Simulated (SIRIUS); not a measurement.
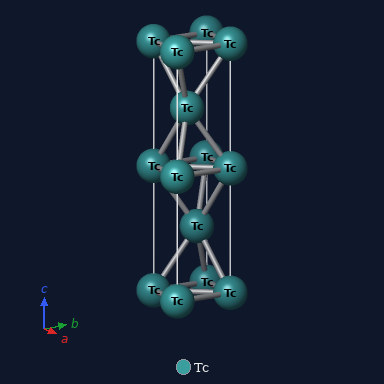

System: Tc, space group P6_3/mmc (No. 194). The picture shows the conventional cell.

Starting cell:
```
Tc
1.0
     2.73936    0.00000    0.00000
    -1.36968    2.37235    0.00000
     0.00000    0.00000    8.76968
Tc
4
Cartesian
  1.3697 0.7908 6.5773
  0.0000 0.0000 4.3848
  0.0000 1.5816 2.1924
  0.0000 0.0000 0.0000
```

Calculation (SIRIUS 7.12.0): all-electron LAPW DFT, no spin polarisation; energies at scaled volumes of the given cell, shape and fractions fixed, counted from the fit's minimum, third-order Birch-Murnaghan fit. Level: HTBS.

```json
{"setting": "k mesh", "value": "11×11×3"}
{"setting": "occupations", "value": "Gaussian"}
{"setting": "smearing width", "value": "0.1 eV"}
{"setting": "potentials", "value": "all electron FP LAPW"}
{"setting": "program settings", "value": "basis apw+lo rich, gk cutoff 3.58 1/bohr, pw cutoff 20 1/bohr"}
```

Predict the energy against volume. The volume takes the values 13.39, 13.68, 13.96, 14.25, 14.53, 14.82, 15.10 Å³/atom.

A third-order Birch–Murnaghan fit gives V0 = 14.10 Å³/atom, B0 = 325 GPa and B′ = 4.3. The energy is 39.68 meV/atom at volume 13.39 Å³/atom and 63.62 meV/atom at 15.10 Å³/atom; the lowest computed point is at volume 13.96 Å³/atom (1.42 meV/atom), in a single well.

```tsv
volume (Å³/atom)	energy (meV/atom)
13.39	39.68
13.68	13.69
13.96	1.42
14.25	1.53
14.53	12.52
14.82	33.76
15.10	63.62
```

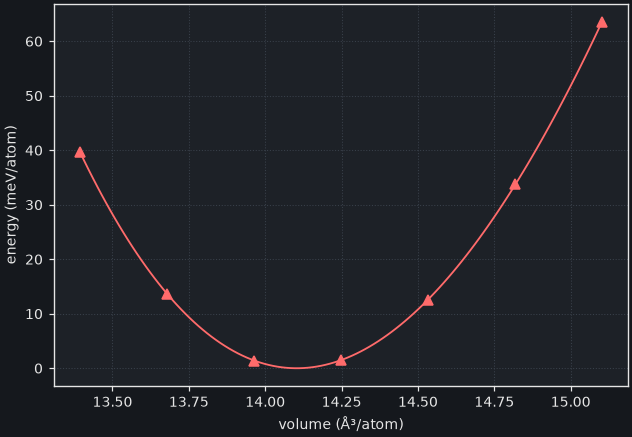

Note: the atomic fractions, and in a volume scan the shape, are frozen while scaling, which makes layered, chain and framework solids too stiff.

The HTBS equation of state behind this (4 atoms in its input) took 25 min (wall time) on one thread of Arm Neoverse V2. The host was shared with other jobs, which can slow a run.
